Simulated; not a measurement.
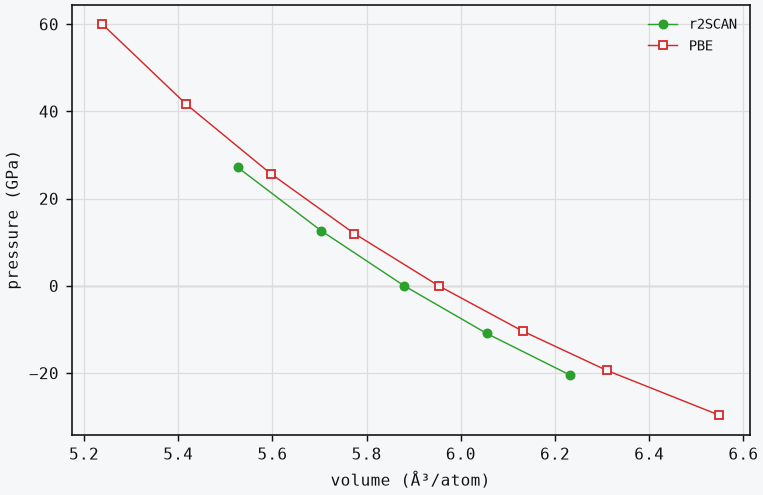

The plot gives the computed pressure against volume, with one curve for each functional, for BN (space group F-43m).

Calculation: third-order Birch-Murnaghan fit to density functional energies at scaled volumes of the given relaxed cell, shape and atoms relaxed at each volume (as far as symmetry leaves them free); energies count from the fitted minimum; plane waves with PAW datasets, Γ-centred k mesh. All runs: no spin polarisation.

k mesh 12×12×12; occupations Gaussian; smearing width 0.02 eV.

Settings that differ: r2SCAN: wave cutoff 500 eV; PBE: wave cutoff 420 eV.

Tabulate the plotted points.

r2SCAN:
```tsv
volume (Å³/atom)	pressure (GPa)
5.526	27.18
5.703	12.66
5.879	0.04
6.055	-10.94
6.232	-20.49
```

PBE:
```tsv
volume (Å³/atom)	pressure (GPa)
5.239	59.98
5.417	41.63
5.596	25.74
5.774	11.96
5.953	-0.01
6.131	-10.39
6.310	-19.42
6.548	-29.65
```

Run times: 13 of the runs behind this (inputs of 2 atoms) needed 0.96 to 5 s of wall time each (median 1.5 s), on 1 to 2 threads of AMD EPYC 7R43 (Zen 3) or Arm Neoverse V1. The hosts were shared, and the program was a development build.
